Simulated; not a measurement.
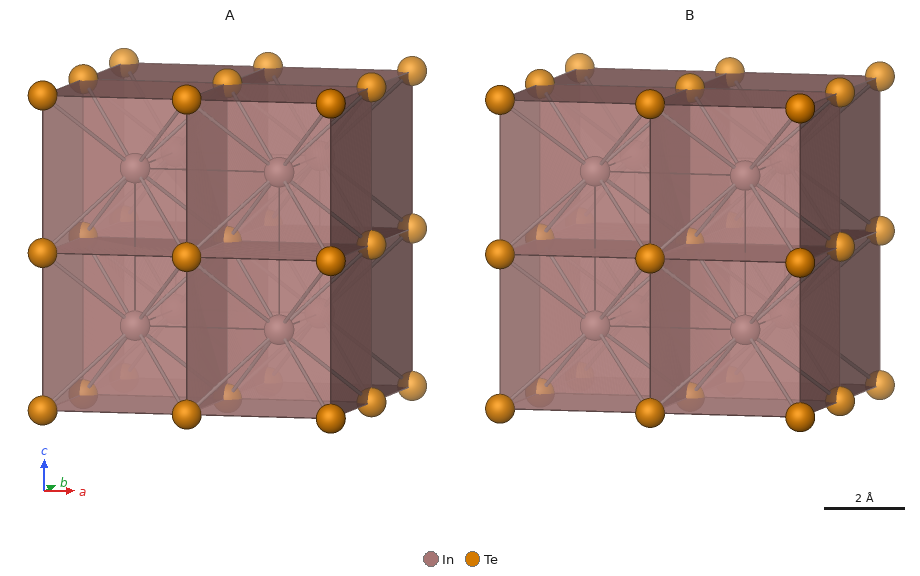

Two geometries of a crystal of InTe (set up in Pm-3m): one is the relaxed structure, the other was perturbed away from it. A polyhedral model of the cell of the calculation, seen slightly off an axis.

Level of theory: DFT PBE, scalar-relativistic, plane waves, PAW. Set-up: plane-wave cutoff 420 eV; k-point mesh 12 × 12 × 12; occupations gaussian; smearing width 0.1 eV; no spin polarisation.

Which one is perturbed?

Structure A is the perturbed one. Uniaxial strain along a, −4.0 %, is applied. The b and c axes and the atoms are relaxed. Cell: a 3.883 → 3.728 Å (−4.0 %), b = c 3.883 → 3.962 Å (+2.0 %). Volume −0.1 %. No atom moves by more than 0.005 Å relative to the cell. The space group (tolerance 0.01 Å) goes from Pm-3m (No. 221) to P4/mmm (No. 123). The energy changes by less than 1 meV per atom.

Wall time of the runs with 2 atoms in the input, where recorded: PBE single point, 5.6 s; PBE cell relaxation, 33 s. They ran on one thread (processor not recorded). Each time covers all that its run computed. The program was a development build.
